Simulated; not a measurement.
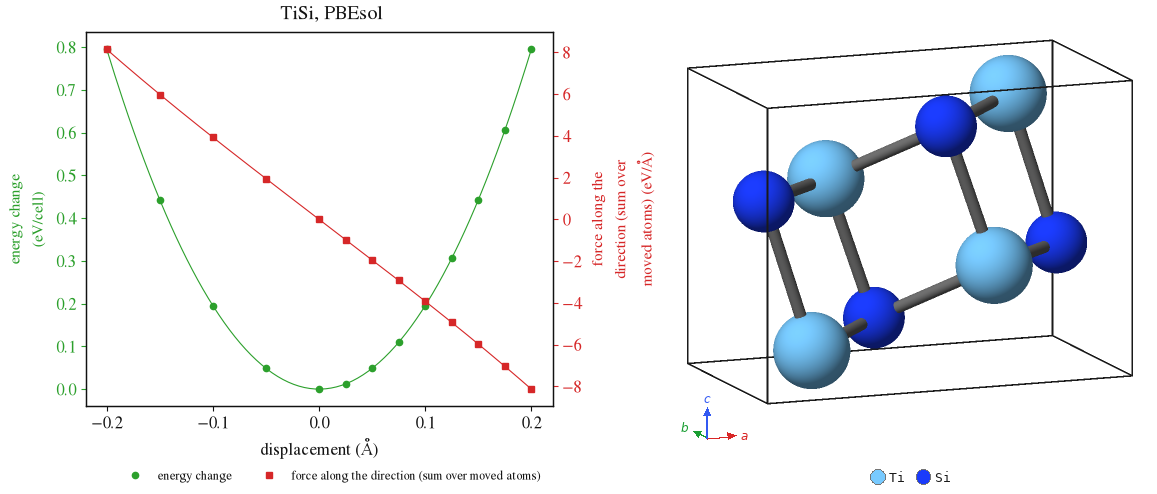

The plot gives the computed energy change and force along the direction (sum over moved atoms) against displacement for TiSi, space group Pnma (No. 62). The cell is drawn beside the plot.

Cell as given: a = 6.452 Å, b = 3.622 Å, c = 4.964 Å, α = 90.00°, β = 90.00°, γ = 90.00°; 8 atoms.

Calculation: all atoms of one element of a crystal moved along a line, all else fixed, by plane-wave density functional theory with PAW datasets, free energies less that of the undisturbed cell; scalar-relativistic. Level: PBEsol, no spin polarisation.

```
       setting                                         value
   wave cutoff                                        420 eV
        k mesh                                        6×12×8
   occupations                                      Gaussian
smearing width                                       0.15 eV
       k shift                        (0, 0, 0) (mesh steps)
         start                                       relaxed
 moved element                                            Si
     direction  (0.7071, -0.7071, 0) (Cartesian unit vector)
```

The points at displacement −0.15, −0.05, 0.1 and 0.2 follow from computed ones by symmetry.

Give the values behind the plot as a table.

```tsv
displacement (Å)	energy change (eV/cell)	force along the direction (sum over moved atoms) (eV/Å)
-0.200	0.7945	8.1
-0.150	0.4423	6.0
-0.100	0.1951	3.9
-0.050	0.0486	1.9
0.000	0.0000	0.0
0.025	0.0121	-1.0
0.050	0.0486	-1.9
0.075	0.1094	-2.9
0.100	0.1951	-3.9
0.125	0.3059	-4.9
0.150	0.4423	-6.0
0.175	0.6049	-7.0
0.200	0.7945	-8.1
```

Timing: 9 of the runs behind this (PBEsol single point; inputs of 8 atoms) needed 21 s to 1.8 min of wall time each (median 76 s), on 2 threads of Arm Neoverse N1 or Intel Xeon Platinum 8259CL (Skylake/Cascade Lake). Launch command: `dft run input.yaml --threads 2 --pin off --max-ram 5120MiB --backend cpu --events-out ev --progress --plain --runs-dir out`. The hosts were shared, so the times are rough. The program was a development build.
